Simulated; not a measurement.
A periodic structure is given below.

```yaml
crystal:
  lattice:
    - [4.84573, 0.00000, 0.00000]
    - [0.00000, 4.84573, 0.00000]
    - [0.00000, 0.00000, 4.84573]
  atoms:
    - { symbol: Zr, position: [0.25000, 0.25000, 0.75000] }
    - { symbol: Zr, position: [0.75000, 0.25000, 0.25000] }
    - { symbol: Zr, position: [0.25000, 0.75000, 0.25000] }
    - { symbol: Zr, position: [0.75000, 0.75000, 0.75000] }
    - { symbol: O, position: [0.00000, 0.00000, 0.00000] }
    - { symbol: O, position: [0.50000, 0.50000, 0.50000] }
```

**Describe what this structure looks like.**

The stoichiometry is Zr$_{2}$O. The space group is Pn-3m (No. 224); the lattice is primitive cubic. Among the common structure types it is cuprite (Cu₂O) type. Atoms per cell: 6 (4 Zr, 2 O). Zr bonds to two O in a linear arrangement at 2.10 Å. About every O there are four Zr in a tetrahedral arrangement at 2.10 Å. Some metal-metal contacts may not be counted. The bonds build a three-dimensional framework.

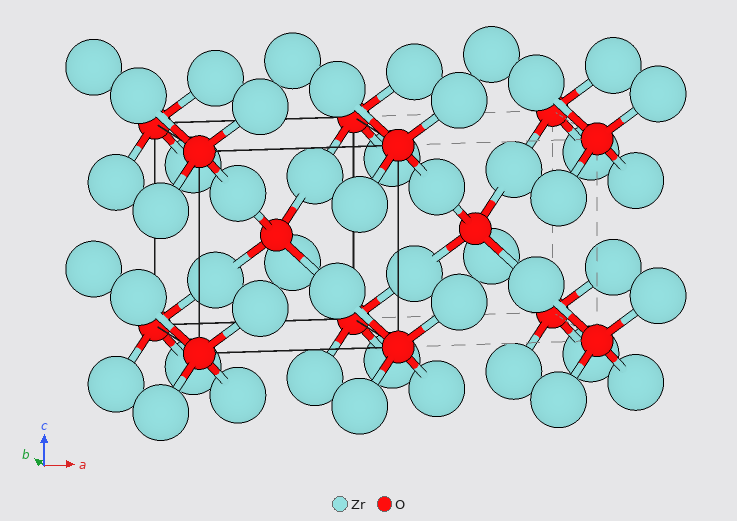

This ball-and-stick model is shown slightly off an axis. Shown are 2×1×1 repeats of the conventional unit cell, one of them outlined in solid lines. Bonded atoms from the next cells complete the picture. Colours: zirconium light teal, oxygen red.

The model was built from a structure listed in the Materials Project. Earlier steps of the study, as a rule a relaxation of our own, may have changed the cell and positions, so they can lie some per cent off the listed ones. It was run through an electronic-structure code as a DFT input.

Run time: a run of the r2SCAN single point behind this (6 atoms in its input) took 32 s of wall time on one thread of Arm Neoverse V1, with a peak memory of 0.67 GiB. The command was `dft run input.yaml --threads 1 --pin off --max-ram 2560MiB --backend cpu --events-out ev --progress --plain --runs-dir out`. The host was shared with other jobs. The program was a development build.
